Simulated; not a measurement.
## PbS: single-point calculation

- system: PbS (2 atoms in the cell)
- method: DFT PBE+D3(BJ), scalar-relativistic, plane waves, PAW, no spin polarisation

The structure derives from an entry of the Crystallography Open Database. It belongs to a series of runs on one base structure; here: volume × 0.94. Figures and captions count atoms from 1; the log counts them from 0 in places.

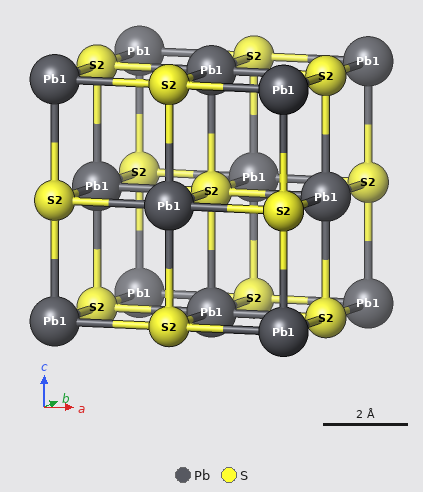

The structure as given in the input (ball-and-stick view of the cell 4 times as large as that of the calculation, set on its symmetry axes, seen slightly off an axis; atoms are numbered from 1 in the order of the input). An atom can appear more than once, as a periodic image. Near neighbours in the periodic cell (some may lie outside the picture): Pb has 6 S at 2.91 Å; S has 6 Pb at 2.91 Å.

## Results in brief

- outcome: converged
- space group (tolerance 0.01 Å): Fm-3m (225)
- electrons treated: 20
- free energy: −12810.2152 eV
- Fermi energy: 9.566 eV
- gap on the k-point mesh: 0.12 eV
- pressure: 4.00 GPa
- largest force (length of the vector): under 0.001 eV/Å
- hardware: 1 thread of Arm Neoverse V1, 24 GiB of memory available, shared host
- wall time: 2.7 s
- peak memory: 0.33 GiB

Spin–orbit coupling is left out, which matters for Pb.

## The input
```yaml
crystal:
  lattice:
    - [0.0, 2.9073413832, 2.9073413832]
    - [2.9073413832, 0.0, 2.9073413832]
    - [2.9073413832, 2.9073413832, 0.0]
  atoms:
    - { symbol: Pb, position: [0.0, 0.0, 0.0] }
    - { symbol: S, position: [0.5, 0.5, 0.5] }
basis:
  ecutwfc: 420
kpoints:
  mp_grid: { grid: [10, 10, 10] }
hamiltonian:
  xc: pbe
  dispersion: d3bj
scf:
  occupations: { method: gaussian, width: 0.02 }
output:
  forces: true
  stress: true
  eigenvalues: true
  write_density: true
  write_potential: true
  elf: true
  volumetric_format: npy
```

Run as:
```bash
dft run input.yaml --threads 1 --pin off --max-ram 2560MiB --backend cpu --events-out ev --progress --plain --runs-dir out
```

## The program's output
```
Engine: dft, aarch64-unknown-linux-gnu
Pseudopotentials: kind: paw
Pseudopotential: Pb, paw, valence charge 14, recommended cutoff 420 eV (normal), Pb.paw
Pseudopotential: S, paw, valence charge 6, recommended cutoff 420 eV (normal), S.paw
Functional definition: PBE
  parameter kappa = 0.804
  parameter beta = 0.06672455060314922
  exchange = pbe_x(kappa = kappa, mu = beta*pi^2/3)
  correlation = pbe_c(beta = beta)
Crystal: 2 atoms, lattice volume = 49.149 Å³
Basis set: ecut = 420 eV, 941 PW (Γ), exchange–correlation on 60×60×60 points (8 copies of the dense FFT grid, shifted against one another)
Bands: 14, of which v1, the nominal top of the filled ones, is band 10 counted from 1 (9 counted from 0)
Symmetry: 48 space group operations
Space group: Fm-3m (ITA 225), of the structure as read, at distance tolerance 3.7e-5 Å
k-points: 47 of 1000
Non-local potential: Pb, projectors of the file, l = 0: 2, l = 1: 2, l = 2: 2, l = 3: 2
Non-local potential: S, projectors of the file, l = 0: 2, l = 1: 2, l = 2: 2
PAW form: soft (Blöchl's): semilocal exchange-correlation on the pseudo side does not see the compensation charge
PAW one-centre angular grid: Pb, 590 points (default); XC on 64 Gauss nodes
PAW one-centre angular grid: S, 110 points (default); XC on 64 Gauss nodes
Initial density: superposition of atomic densities (neutral atoms: chi_scale 0, normalization atom), corrected by the library's trained network
Initial wavefunctions: pseudopotential atomic-orbital guess
Functional: x = pbe(κ = 0.804, μ = 0.2195149727645171), c = pbe(β = 0.06672455060314922)
SCF iter   1: F=—  HF=-12810.216072 eV  |F-HF|=—  |Δ(HF+E_count)|=         —  Δρ=7.14e-4  dr2=2.94e-4  ethr=1.77e-3  ⟨swp⟩=6.7  Hψ=4107  notcnv=0
preconditioner: auto → none  [insulator: Δε(μ)=0.119 eV  Ē_g=15.654 eV  σ=0.020 eV  W_gap=1.00  n_scr=14 (ndim 8)  ℏωp=23.7 eV  f_vac=0.000  D(μ)=0.00/eV (n_scr^D=0)  ε∞_Penn≈3.3]
SCF iter   2: F=—  HF=-12810.215131 eV  |F-HF|=—  |Δ(HF+E_count)|=   9.41e-4  Δρ=4.52e-4  dr2=1.01e-4  ethr=1.47e-6  ⟨swp⟩=2.6  Hψ=1634  notcnv=0
SCF iter   3: F=—  HF=-12810.215140 eV  |F-HF|=—  |Δ(HF+E_count)|=   8.86e-6  Δρ=1.87e-4  dr2=1.68e-5  ethr=5.05e-7  ⟨swp⟩=2.6  Hψ=1102  notcnv=0
SCF iter   4: F=—  HF=-12810.215161 eV  |F-HF|=—  |Δ(HF+E_count)|=   2.09e-5  Δρ=4.11e-5  dr2=8.34e-7  ethr=8.38e-8  ⟨swp⟩=3.0  Hψ=1125  notcnv=0
iter 5 did not close the SCF: its close was put off for the readings that it lacked (scf_convergence_deferred on its scf_iter line)
SCF iter   5: F=-12810.215161 eV  HF=-12810.215161 eV  |F-HF|=7.44e-8  |Δ(HF+E_count)|=   2.65e-7  Δρ=1.14e-5  dr2=7.77e-8  ethr=4.17e-9  ⟨swp⟩=2.6  Hψ=1078  notcnv=0
SCF iter   6: F=-12810.215161 eV  HF=-12810.215161 eV  |F-HF|=1.84e-10  |Δ(HF+E_count)|=   3.60e-8  Δρ=7.62e-7  dr2=3.10e-10  ethr=3.88e-10  ⟨swp⟩=6.5  Hψ=4073  notcnv=0
SCF 1 converged in 6 iterations: F = -12810.215161 eV  dr2 = 3.10e-10
  greatest PAW one-centre occupation: 0.982 electrons in one spin orbital (limit 2), on the Pb atom at site 0 (counted from 0), in its partial waves of l = 2
SCF converged after 6 iterations
Free energy (F): -12810.215161 eV
Harris-Foulkes:  -12810.215161 eV  (|F-HF|=1.84e-10)
Internal energy: -12810.215161 eV  (E = F + TS)
E sigma→0 (E₀):  -12810.215161 eV
Entropy (-TS):   -0.000000 eV (-0.000 meV/atom)
Fermi energy:    9.566274 eV
--- Per-component energies (eV) ---
  E_band       = -39.936075
  E_kinetic    = 395.735467
  E_local      = -1177.306068  (includes V_loc(G=0)·N_el)
  E_nonlocal   = 378.712828
  E_hartree    = 460.109873
  E_xc         = -319.425195
  E_vxc        = -221.701863  (∫ρ·V_xc dr)
  E_paw        = -11003.544434  (= ΣΔE_a)
  E_vpaw       = -335.595748  (= ΣTr[D̂ρ^β])
  E_aug_tail   = 0.000048  (compensation charges beyond the density's cutoff)
  E_ewald      = -1543.759800
  E_disp       = -0.737880  (pairwise vdW)
  E_smearing   = -0.000000  (= −TS)
  E_closure    = 0.000000  (closes the sum)
  Σ components = -12810.215161   (vs F -12810.215161, Δ=0.00e0)
--- Forces (eV/Å), atoms counted from 1 ---
  atom   1  Pb    -0.00000000     0.00000000    -0.00000000
  atom   2  S      0.00000000     0.00000000    -0.00000000
  max |Σ_I F_I| component: 8.74e-30 eV/Å
--- Stress (GPa, compression-positive) ---
        4.002695      -0.000000      -0.000000
       -0.000000       4.002695      -0.000000
        0.000000      -0.000000       4.002695
  P = ⅓ Tr σ = 4.0027 GPa (40.027 kbar)
--- Band table (eV; the first three rows and the last of 47) ---
  k-point 0: bands = ["-7.5202", "-7.5202", "-7.5202", "-7.5060", "-7.5060", "-4.7383", "3.5100", "6.9387", "6.9387", "6.9387", "14.8163", "14.8163", "14.8163", "15.9565"]
  k-point 1: bands = ["-7.5198", "-7.5178", "-7.5178", "-7.5069", "-7.5069", "-4.6443", "3.1290", "6.9692", "6.9692", "7.2388", "13.8142", "14.1733", "14.1733", "16.0056"]
  k-point 2: bands = ["-7.5236", "-7.5236", "-7.5189", "-7.4968", "-7.4968", "-4.3734", "2.2786", "7.0580", "7.0580", "7.8527", "12.3870", "13.0981", "13.0981", "16.0393"]
  k-point 46: bands = ["-7.6654", "-7.5169", "-7.5016", "-7.4831", "-7.4435", "-2.7628", "1.3098", "4.2428", "4.8100", "7.9044", "12.0109", "13.7487", "14.4056", "16.9056"]
```

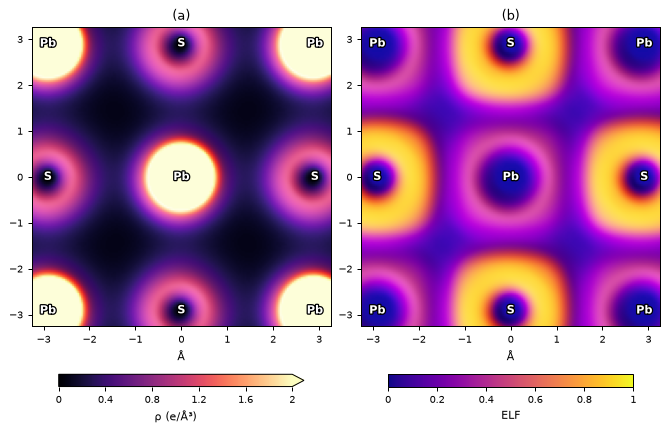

(a) valence electron density; (b) electron localisation function on the (001) plane of the conventional cell. Atoms in the plane: Pb and S. Pb–S (2.91 Å): ρ is about 0.25 e/Å³ halfway; the ELF peaks at about 0.85 in the valence shell of S, 0.8 Å from its nucleus, and drops to about 0.25 between the two atoms. Away from the nuclei the density in this plane falls to 0.06 e/Å³ at its lowest. In a PAW calculation such maps are meaningful between the atoms, not at the nuclei.

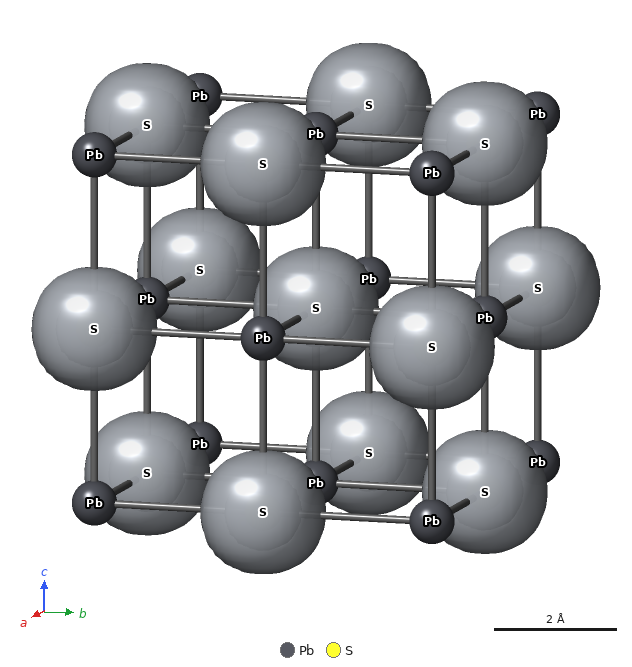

Isosurface of the ELF at 0.8 (grey), seen slightly off an axis. Only the valence region is drawn (cores and ρ < 0.01 e/Å³ removed). Sticks mark near contacts. The outline is the cell set on symmetry axes. Values along some short contacts: Pb–S (2.91 Å): the ELF peaks at about 0.85 in the valence shell of S, 0.8 Å from its nucleus, and drops to about 0.25 between the two atoms.

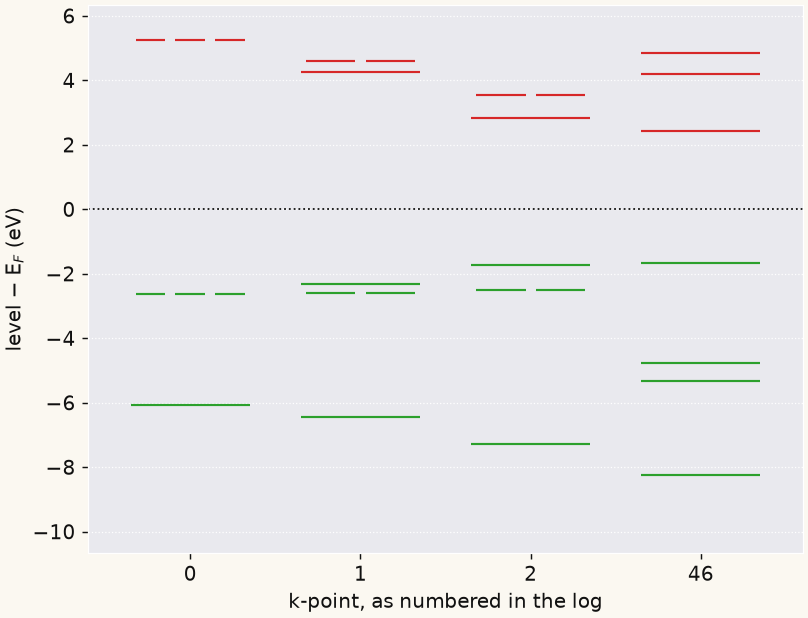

Kohn–Sham levels near the Fermi level (dotted) at the few k-points that the log prints; levels within 0.02 eV of each other stand side by side. Among these points the highest filled and lowest empty levels are 4.11 eV apart; the gap on the full mesh, 0.12 eV, has an edge at a point that isn't printed.
